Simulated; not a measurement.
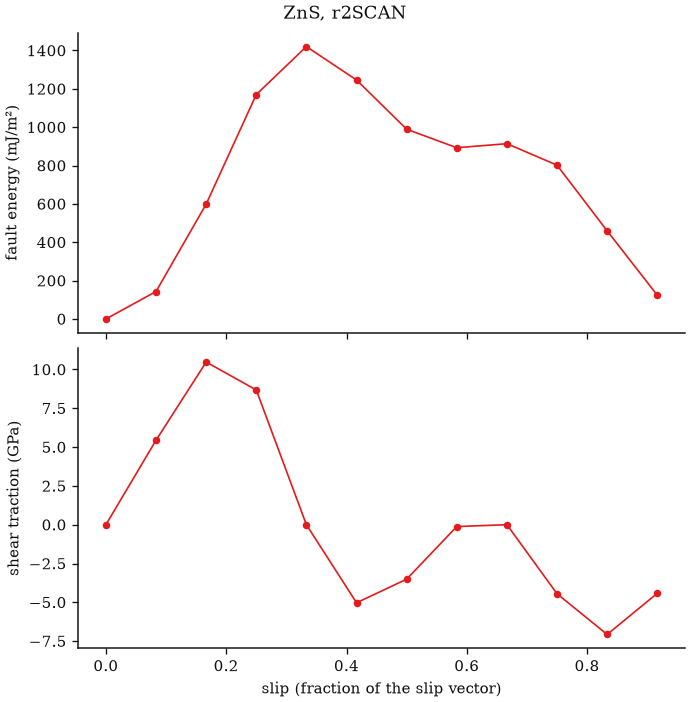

The picture above shows the fault energy and shear traction against slip for ZnS, space group F-43m (No. 216).

Starting cell:
```
CELL_PARAMETERS angstrom
2.70465 -2.70465 0.00000
2.70465 0.00000 -2.70465
5.40930 5.40930 5.40930
ATOMIC_POSITIONS crystal
Zn 0.66667 0.66667 0.12503
Zn 0.00000 0.00000 0.79170
Zn 0.33333 0.33333 0.45837
S 0.66667 0.66667 0.87503
S 0.00000 0.00000 0.54170
S 0.33333 0.33333 0.20837
```

Method: rigid slide of a crystal across a plane by tilting cell vector c, one fault a cell, unrelaxed, by plane-wave density functional theory with PAW datasets, free energies less that of the undisturbed cell; scalar-relativistic. Level: r2SCAN, no spin polarisation.

wave cutoff 500 eV; k mesh 7×7×3; occupations Gaussian; smearing width 0.05 eV; k shift (0, 0, 0) (mesh steps); start as given; height of the cut 0 (fraction of cell vector c); slip vector (1, 1) (multiples of cell vectors a and b).

Q: How high is the barrier to slip, and is there a metastable fault?

A: The highest fault energy among the points, a lower bound to the barrier to rigid slip along this vector, is 1420 mJ/m² at slip 0.333; a local minimum of 893 mJ/m² at slip 0.583 lies on this line, which needn't make it a metastable fault.

Q: How does the shear traction vary with slip?

A: It goes from 0.00 GPa at slip 0.0000 to −4.42 GPa at 0.9167, not monotonically, with a high of 10.48 GPa at 0.1667 and a low of −7.07 GPa at 0.8333.

Q: What does the calculation give for the spacing at cut?

A: 2.34 Å.

Caveats: odd k mesh can miss points on the zone edge; reference crystal is not relaxed.

Timing: 12 of the runs behind this (r2SCAN single point; inputs of 6 atoms) took 8.2 to 20 s of wall time each (median 19 s), on 2 threads of Arm Neoverse V2. Launch command: `dft run input.yaml --threads 2 --pin off --max-ram 5120MiB --backend cpu --events-out ev --progress --plain --runs-dir out`. The hosts were shared, so the times are rough. The program was a development build.
